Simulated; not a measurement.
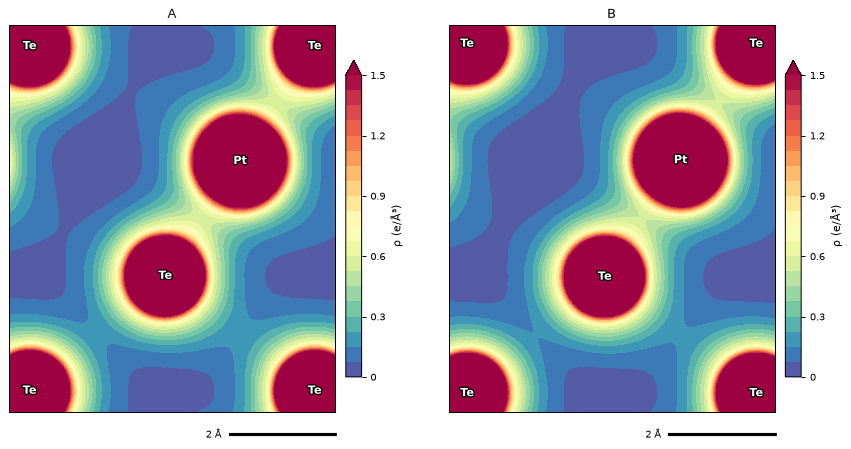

Te$_{2}$Pt. The valence electron density of two cells that differ in size, on the (110) plane of each (indices in the axes of the calculation cell), at one length scale and on one colour scale; one has 22.3 and the other 23.3 Å³ an atom.

Level of theory: DFT PBEsol, scalar-relativistic, plane waves, PAW.

The density is the valence pseudo-density of a PAW calculation; it isn't the true density close to the nuclei.

The larger cell:

```
CELL_PARAMETERS angstrom
3.83270 0.00000 0.00000
-1.91635 3.31921 0.00000
0.00000 0.00000 5.49226
ATOMIC_POSITIONS crystal
Te 0.33333 0.66667 0.26203
Te 0.66667 0.33333 0.73797
Pt 0.00000 0.00000 0.00000
```

The smaller cell: a = 3.779 Å, b = 3.779 Å, c = 5.415 Å, α = 90.00°, β = 90.00°, γ = 120.00°.

Which panel shows the smaller cell, and what does the compression change?

Panel A is the smaller cell, by 4 % in volume. From the larger cell to the smaller, the shortest Te–Pt contact goes from 2.64 to 2.60 Å, and the density at its midpoint from 0.53 to 0.56 e/Å³; the pressure goes from 8 to 15 GPa.

Timing: of two timed runs behind this (PBEsol single point; inputs of 3 atoms), the shorter took 15 s of wall time and the longer 16 s, on one thread of Arm Neoverse V2. The hosts were shared, so the times are rough. The program was a development build.
